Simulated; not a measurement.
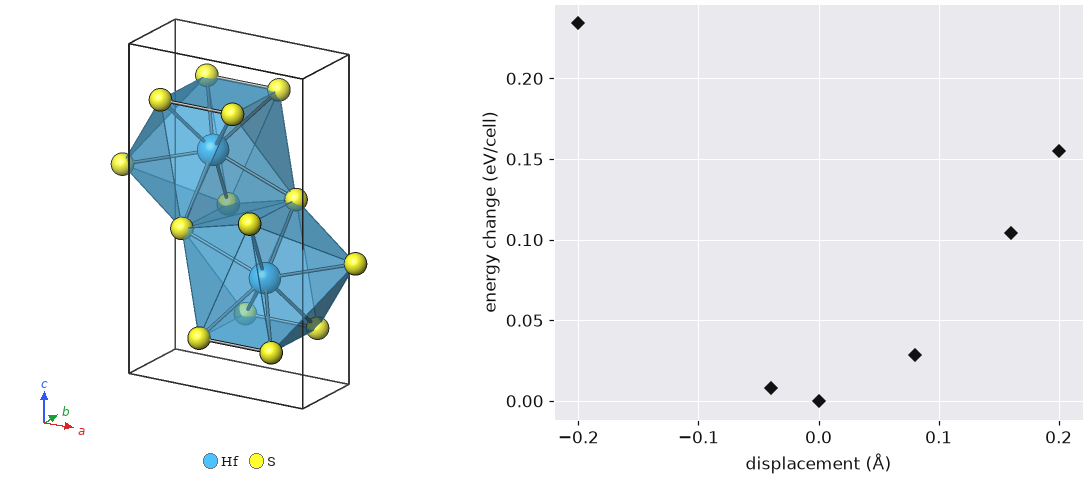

The figure shows the energy change against displacement for HfS₃, space group P2_1/m (No. 11). The cell is drawn beside the plot.

The given structure:
```
CELL_PARAMETERS angstrom
5.03894 0.00000 0.01776
0.00000 3.56800 0.00000
-1.15211 0.00000 9.00592
ATOMIC_POSITIONS crystal
Hf 0.28388 0.75000 0.65263
Hf 0.71612 0.25000 0.34737
S 0.88567 0.75000 0.17656
S 0.11433 0.25000 0.82344
S 0.23816 0.25000 0.44667
S 0.76184 0.75000 0.55333
S 0.52946 0.25000 0.82375
S 0.47054 0.75000 0.17625
```

How it was computed, with an electronic-structure code: one atom of a crystal moved along a line, all else fixed, by plane-wave density functional theory with PAW datasets, free energies less that of the undisturbed cell; scalar-relativistic. Level: PBEsol, no spin polarisation.

```tsv
setting	value
wave cutoff	420 eV
k mesh	6×8×4
occupations	Gaussian
smearing width	0.05 eV
k shift	(0, 0, 0) (mesh steps)
start	relaxed
moved atom	7
direction	(0.7071, -0.7071, 0) (Cartesian unit vector)
```

The points at displacement −0.16 Å and −0.12 Å are left out of the plot. What values does the calculation give there?

```json
{"displacement (Å)": "-0.16", "energy change (eV/cell)": "0.1449"}
{"displacement (Å)": "-0.12", "energy change (eV/cell)": "0.0786"}
```

Cost: 8 of the runs behind this (PBEsol single point; inputs of 8 atoms) took 25 to 62 s of wall time each (median 48 s), on 2 threads of Arm Neoverse V1. Launch command: `dft run input.yaml --threads 2 --pin off --max-ram 5120MiB --backend cpu --events-out ev --progress --plain --runs-dir out`. The hosts were shared, so the times are rough. The program was a development build.
